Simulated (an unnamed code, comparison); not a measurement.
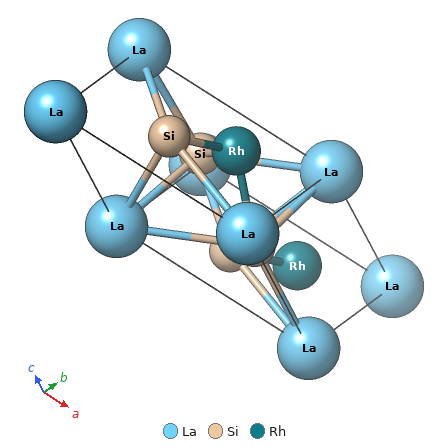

System: LaRhSi₃ (BaNiSn3-type tetragonal), space group I4mm (No. 107). The picture shows the cell.

Structure:
```yaml
crystal:
  lattice:
    - [-2.13487, 2.13487, 4.93463]
    - [2.13487, -2.13487, 4.93463]
    - [2.13487, 2.13487, -4.93463]
  atoms:
    - { symbol: La, position: [0.99950, 0.99950, 0.00000] }
    - { symbol: Si, position: [0.41193, 0.41193, 0.00000] }
    - { symbol: Si, position: [0.26202, 0.76202, 0.50000] }
    - { symbol: Si, position: [0.76202, 0.26202, 0.50000] }
    - { symbol: Rh, position: [0.65453, 0.65453, 0.00000] }
```

How it was computed, with the unnamed code: density functional and related methods for the ideal system with static nuclei, beside a published experiment.

The measurement: specific heat; arc-melted annealed polycrystal.

Settings: PBE: 420 eV, k mesh 12×12×12, own relaxed cell; PBEsol: 420 eV, k mesh 12×12×12, own relaxed cell; r2SCAN: 500 eV, k mesh 12×12×12, own relaxed cell.

Where a cell is printed it is the start; the values come from the cell relaxed at the level named.

Describe the result: the elastic Debye temperature by several levels of theory beside the measured value. The cases: PBE; PBEsol; r2SCAN.

The measured value is 357 K. Nearest: PBE. From nearest to farthest: PBE 405.2 (+14 %); r2SCAN 419.9 (+18 %); PBEsol 420.4 (+18 %) (values in K). All levels lie above the measurement.

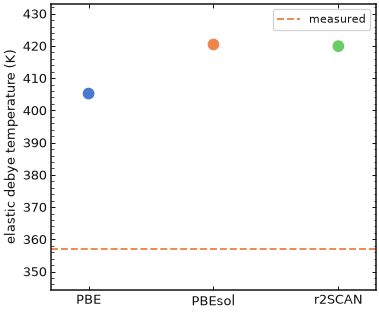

Caveats: about the measurement: derived from the T^3 specific-heat coefficient, fit from 2.25 to 7 K; about the measurement and the calculation: the low-temperature T³ specific heat measures the acoustic Debye temperature, whose nearest counterpart is the elastic one from static constants; runs made as convergence tests (coarser mesh, lower cutoff, thinner slab) are left out here.

Notes kept with the whole set of runs made for this paper; some concern runs or levels that aren't shown here:
- Warning in the output of PBE, cutoff lowered to 240 eV probe on 6×6×6, PBE, cutoff lowered to 240 eV relax on 12×12×12, PBE, cutoff lowered to 240 eV tightm on 12×12×12: Warning: basis.ecutwfc = 240 eV is below the records' recommended 420 eV, and the density's cutoff is lower with it unless basis.ecutrho_ratio is high enough to keep the records' density cutoff: compare with a run at a higher cutoff
- The PBE, cutoff lowered to 240 eV energy-volume fit is poor and is not used.
- Cells, moduli and phonons were computed without spin-orbit coupling.
- The levels marked 'coarse k mesh' or 'cutoff lowered' are unconverged on purpose, to show what the saving costs.
- The runs used are flagged as follows: the cutoff lies below the one recommended for the datasets (PBE, cutoff lowered to 240 eV probe on 6×6×6, PBE, cutoff lowered to 240 eV relax on 12×12×12, PBE, cutoff lowered to 240 eV tightm on 12×12×12).
- The levels differ in their occupations: smearing of 0.15 eV for PBE, coarse k mesh, PBE, cutoff lowered to 240 eV, PBE, PBEsol, r2SCAN; smearing of 0.1 eV for LDA, PBE+D3(BJ).

Time and hardware: 19 of the runs behind this (unnamed code; inputs of 5 atoms) took 2.1 s to 56 min of wall time each (median 76 s), on 1 to 4 threads of various Arm Neoverse and Intel Xeon processors. For example: PBE single point (2 runs), 2.1 to 4.3 s each on one thread; PBEsol single point, 7.3 s on 2 threads; LDA cell relaxation, 76 s on 2 threads; PBE cell relaxation (5 runs), 25 s to 3.5 min each on 1 to 2 threads; PBE elastic-constant run (2 runs), 4.6 to 25 min each on 1 to 2 threads; PBEsol elastic-constant run, 56 min on 2 threads. Launch command of the longest: `dft run input.yaml --threads 2 --pin off --max-ram 5120MiB --backend cpu --events-out ev --progress --plain --runs-dir out`. Each time covers all that its run computed. The hosts were shared, so the times are rough. The unnamed code was a development build.
